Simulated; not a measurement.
TaN

The calculation's input:

```
crystal:
  lattice:
    - [0.0, 2.28795, 2.179]
    - [2.28795, 0.0, 2.179]
    - [2.28795, 2.28795, 0.0]
  atoms:
    - { symbol: Ta, position: [0.5, 0.5, 0.5] }
    - { symbol: "N", position: [0.0, 0.0, 0.0] }
basis:
  ecutwfc: 420
kpoints:
  mp_grid: { grid: [18, 18, 18] }
hamiltonian:
  xc: pbe
scf:
  occupations: { method: gaussian, width: 0.15 }
output:
  forces: true
  stress: true
  eigenvalues: true
  write_density: true
  write_potential: true
  elf: true
  volumetric_format: npy
```

Command:

```sh
dft run input.yaml --threads 1 --pin off --max-ram 2560MiB --backend cpu --events-out ev --progress --plain --runs-dir out
```

Below, planes, directions and counts refer to the conventional cell (a = 3.24 Å, b = 3.24 Å, c = 4.36 Å, α = 90.00°, β = 90.00°, γ = 90.00°).

Space group I4/mmm; changed on purpose from its base cell (strain +0.050 along x and y, +0.000 along z, atoms carried along); computed pressure about −15 GPa in this cell.

Method: DFT PBE, scalar-relativistic, plane waves, PAW.

> What will maps of the valence pseudo-density and electron localisation function show?

Ta–N (2.18 Å): ρ is about 0.57 e/Å³ halfway; the ELF peaks at about 0.80 in the valence shell of N, 0.7 Å from its nucleus, and is about 0.15 at the midpoint; no localised pair shows between them.

> Does the calculation give a band gap?

It has no gap at the Fermi level in this calculation; for some compounds with open d or f shells that is a failure of the functional, or of the magnetic order tried, and not a property.

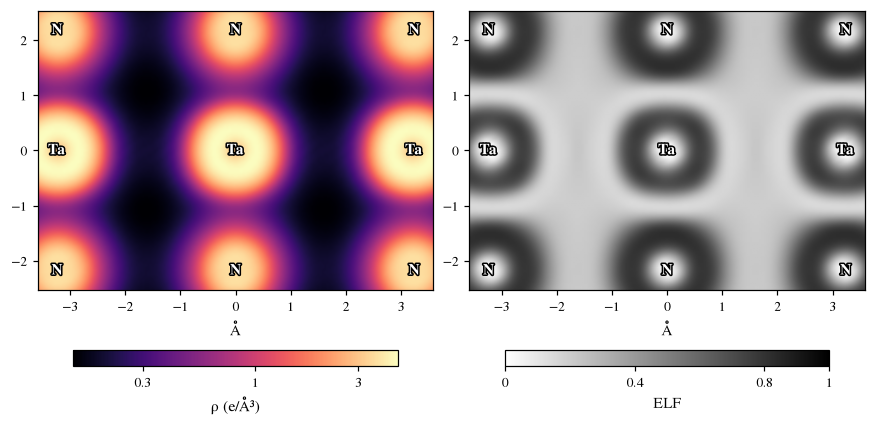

Computed valence pseudo-density and electron localisation function on the (100) plane of the conventional cell, in this order. 

The PBE single point behind this (2 atoms in its input) took 11 s of wall time on one thread of Arm Neoverse V2, with a peak memory of 0.4 GiB. The host was shared with other jobs. The program was a development build.
